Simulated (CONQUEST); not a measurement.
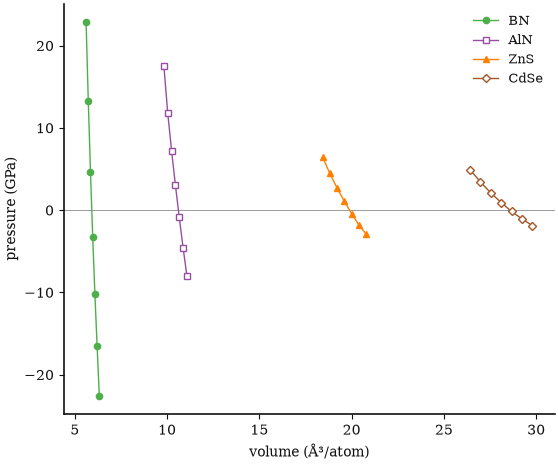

The figure shows the pressure against volume, with one curve for each compound, for AlN, BN, CdSe and ZnS (all in space group P6_3mc (No. 186)).

Calculation (CONQUEST 1.3): DFT in numerical atomic orbitals with pseudopotentials, no spin polarisation; energies at scaled volumes of the given cell, shape and fractions fixed, counted from the fit's minimum, third-order Birch-Murnaghan fit. Level: PBEsol.

occupations Fermi–Dirac; smearing width 0.05 eV; potentials PseudoDojo NC PBEsol.

Settings that differ: BN: k mesh 10×6×6; AlN: k mesh 9×6×5; ZnS: k mesh 7×5×4; CdSe: k mesh 6×4×4.

### Order the curves by fitted equilibrium volume, smallest first.

BN 5.919, AlN 10.609, ZnS 19.885, CdSe 28.591 Å³/atom.

### Order the curves by fitted bulk modulus, smallest first.

CdSe 50.9, ZnS 72.8, AlN 197.4, BN 384.1 GPa.

Limits of the calculation: the atomic fractions, and in a volume scan the shape, are frozen while scaling, which makes layered, chain and framework solids too stiff.

Timing: 4 timed runs behind this (PBEsol equation of state) needed 5.8 to 20 min of wall time each, on one thread of various AMD EPYC and Intel Xeon processors. The hosts were shared, so the times are rough.
